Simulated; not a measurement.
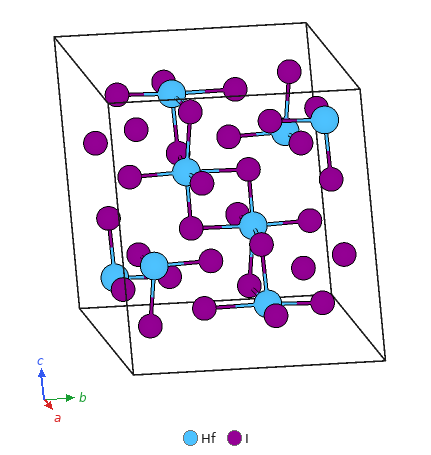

Structure drawing (ball-and-stick), viewed slightly off an axis. The conventional unit cell is drawn as a box.

The cell is given by a = 12.184 Å, b = 12.148 Å, c = 13.073 Å, α = 90.00°, β = 116.06°, γ = 90.00°.

The composition is HfI$_{4}$.

Question: What lattice type does the structure have?

Answer: Base-centred monoclinic.

Question: Describe the environment of the Hf atoms.

Answer: Six I in a distorted octahedral arrangement at about 2.7 to 3.0 Å.

Question: Is the bonded network molecular, chain-like, layered or three-dimensional?

Answer: The bonds build HfI4 chains along [001].

The initial geometry was a structure listed in the Materials Project. The atoms were relaxed in a fixed cell with DFT, r2SCAN, plane-wave PAW, scalar-relativistic.

The run behind this (20 atoms in its input) took 16 min on 4 threads of Arm Neoverse N1, with a peak memory of 7.5 GiB. The host was shared with other jobs. The program was a development build.
